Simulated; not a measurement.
The structure in question:

```
Mo N
1.0
    -1.44029   -2.49465    0.00000
     1.44029   -2.49465    0.00000
     0.00000    0.00000   19.47250
Mo N
6 3
Cartesian
  0.0000 0.0000 3.3904
  0.0000 -1.6631 8.3812
  0.0000 -3.3262 13.3721
  0.0000 0.0000 11.0913
  0.0000 -1.6631 16.0821
  0.0000 -3.3262 6.1004
  0.0000 0.0000 14.7271
  0.0000 -1.6631 4.7454
  0.0000 -3.3262 9.7363
```

Describe what this structure looks like.

Answer. Composition: Mo$_{2}$N. Counting shared atoms by their share gives 6 Mo, 3 N, or 9 atoms. By contacts within bonding range, the coordination numbers are Mo 9 to 12 (mean 11.0) and N 6. Some metal-metal contacts may not be counted.

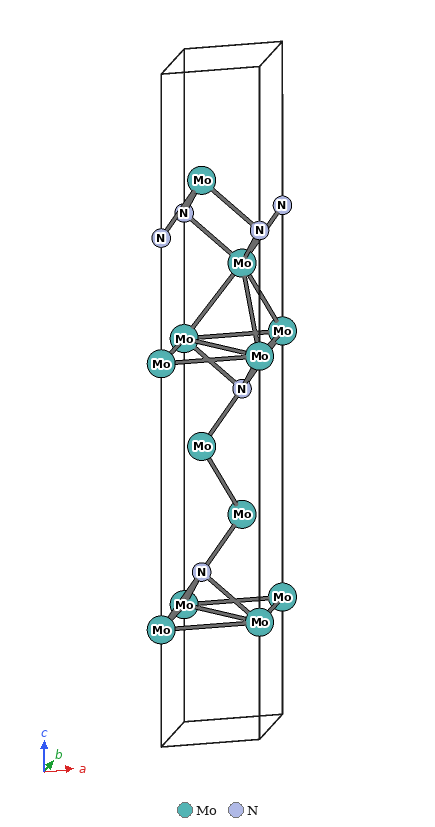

Shown here is a ball-and-stick view of the crystal, taken slightly off an axis. The wireframe shows the simulation cell.

The cell started as a structure listed in the Materials Project. The crystal was then opened or pressed together across a cut. A calculation with the program used it as input.

The r2SCAN single point behind this (9 atoms in its input) took 30 s on 2 threads of Intel Xeon 6975P-C (Granite Rapids), with a peak memory of 1.2 GiB. The host was shared, and the program was a development build.
